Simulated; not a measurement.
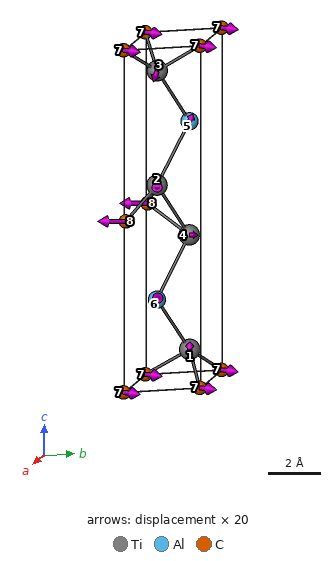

A relaxation of crystalline Ti₂AlC (set up in P1). The starting structure is drawn; purple arrows show the displacements, 20 times their true length.

Style: ball-and-stick. Shown: the cell of the calculation, slightly off an axis.

Case: all atoms moved at random, sigma 0.02 Å for each component; relaxed back.

All numbers below come from DFT PBEsol, scalar-relativistic, plane waves, PAW. (plane-wave cutoff 420 eV; k-point mesh 12 × 12 × 4; occupations gaussian; smearing width 0.15 eV; no spin polarisation; cell and atoms relaxed; force threshold 0.01 eV/Å; at most 80 steps)

Question: What did the optimiser do to the structure, and how much energy did it gain?

Answer: C8 moves most: 0.058 Å along −b. Largest moves by element: C 0.058 Å, Al 0.029 Å, Ti 0.028 Å. The cell doesn't change. Near-neighbour distances that change, for instance: Ti4–C8 2.033 → 2.090 Å, Ti3–C7 2.039 → 2.090 Å, Ti2–C8 2.138 → 2.090 Å, Ti2–C8 (another image) 2.045 → 2.090 Å. Bond angles that change, for instance: Ti2–C8–Ti4 176.2° → 180.0°, Ti2–C8–Ti4 177.3° → 180.0°, Ti2–C8–Ti4 84.1° → 86.8°. The space group (tolerance 0.01 Å) goes from P1 (No. 1) to P6_3/mmc (No. 194). After 3 accepted moves (4 points after the start) the energy has fallen by 9.9 meV per atom. The largest force component goes from 0.96 to 0.0017 eV/Å. Pressure: 0.58 GPa at the start and 0.01 GPa at the end. The SCF was repeated once at an unchanged geometry on a basis and grid sized afresh for the cell, which shifted the energy by less than 0.05 meV per atom at most.

Run time: the PBEsol cell relaxation behind this (8 atoms in its input) took 5.3 min (wall time) on 2 threads of Arm Neoverse V2, with a peak memory of 1.1 GiB. Launch command: `dft run input.yaml --threads 2 --pin off --max-ram 5120MiB --backend cpu --events-out ev --progress --plain --runs-dir out`. The host was shared, and the program was a development build.
